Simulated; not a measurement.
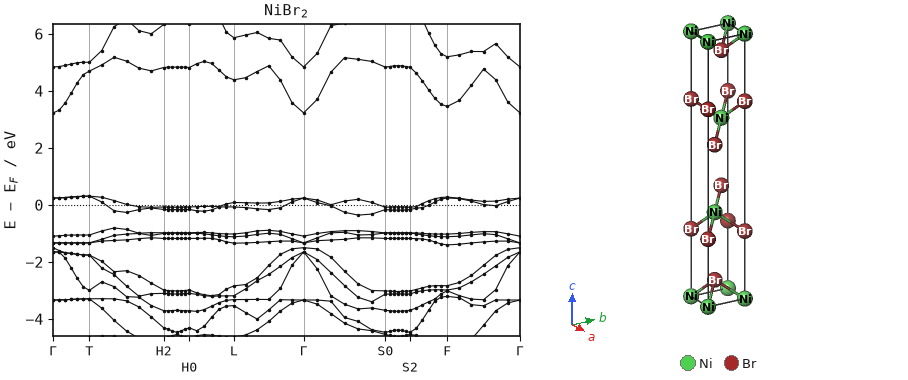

The picture comes from a calculation with the program.

Band structure, beside the structure. Energies are counted from the Fermi level. The path runs straight from each named point to the next. The path has few k points, so lines between them are rough.

Input of the run:

```
crystal:
  lattice:
    - [3.709552, 0.0, 0.0]
    - [-1.854776, 3.212572, 0.0]
    - [-1.854776, 1.070857, 6.091054]
  atoms:
    - { symbol: Ni, position: [0.0, 0.0, 0.0] }
    - { symbol: Br, position: [0.255, 0.745, 0.765] }
    - { symbol: Br, position: [0.745, 0.255, 0.235] }
  symmetry: { tolerance: 0.0003 }
kpoints:
  mp_grid: { grid: [11, 11, 11], shift: [0, 0, 0] }
  band_path:
    path:
      - [0.0, 0.0, 0.0]
      - [0.0, 0.0, 0.5]
      - [0.62545537, -0.31272768, 0.18727232]
      - [0.68727232, -0.37454463, -0.18727232]
      - [0.5, 0.0, 0.0]
      - [0.0, 0.0, 0.0]
      - [0.68727232, -0.34363616, -0.34363616]
      - [0.65636384, -0.34363616, 0.0]
      - [0.5, -0.5, 0.0]
      - [0.0, 0.0, 0.0]
    npoints: 6
magnetization:
  spin_polarized: false
scf:
  occupations: { method: fermi_dirac, width: 0.0314 }
  lower_state_search: "off"
  max_iter: 200
hamiltonian:
  pseudopotentials: { kind: paw }
  xc: pbe
basis:
  ecutwfc: 420
  fft_grid_basis: typed
output:
  forces: true
  stress: true
  eigenvalues: true
  bader: true
  populations: true
  elf: true
  write_potential: true
  volumetric_format: npy
  dos:
    e_range: [-12, 8]
    de: 0.05
    projected: { site_lists: { Br: [Br], Ni: [Ni] } }
checkpoint:
  read: saved_state
```

Q: Is there a gap at the Fermi level?

A: A metal: bands cross the Fermi level along this path.

The run has no spin polarisation, so a magnetic state may lie lower. The atoms aren't at rest in this cell (largest force 0.5 eV/Å), so the relaxed material can differ.

The run behind this (3 atoms in its input) took 39 s of wall time on one thread (processor not recorded). The program was a development build.
